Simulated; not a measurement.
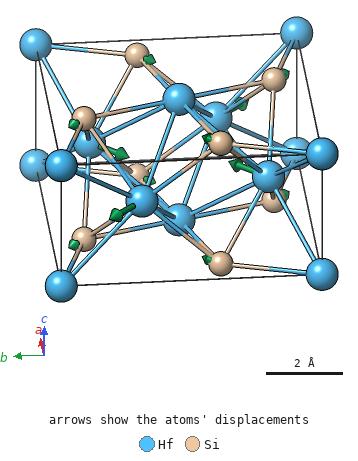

Normal modes of crystalline Hf3Si2, space group P4/mbm (No. 127), at the zone centre. The optical levels lie at 98, 107, 118 (×2), 121 (×2), 127, 131 (×2), 139 (×2), 147, 149, 150 (×2), 310 (×3), 314 (×2), 322 (×2), 325 (×2), 332, 401, 418 cm⁻¹. One mode is drawn. Displacements are drawn as green arrows; their common scale and sign are arbitrary. Style: ball-and-stick. Shown: the cell of the calculation, from a free direction.

Computed with DFT PBEsol, scalar-relativistic, plane waves, PAW. Set-up: plane-wave cutoff 420 eV; k-point mesh 6 × 6 × 10; occupations fermi dirac; smearing width 0.15 eV; no spin polarisation.

The frequencies depend somewhat on the k-mesh and the smearing.

To which level does it belong?

Answer. The level at 107 cm⁻¹. This is the B₁g mode, optical level 2 of 17, counted from below, Raman-active by symmetry. The Hf (2a) atoms stay at rest; atoms of one kind move against one another, with no net shift of any sublattice; the kinetic energy is shared as Hf 98 %, Si 2 %.

Cost: the PBEsol phonon run behind this took 6.3 min of wall time on 4 threads of Intel Xeon Platinum 8488C (Sapphire Rapids), with a peak memory of 6.2 GiB. The host was shared with other jobs. The program was a development build.
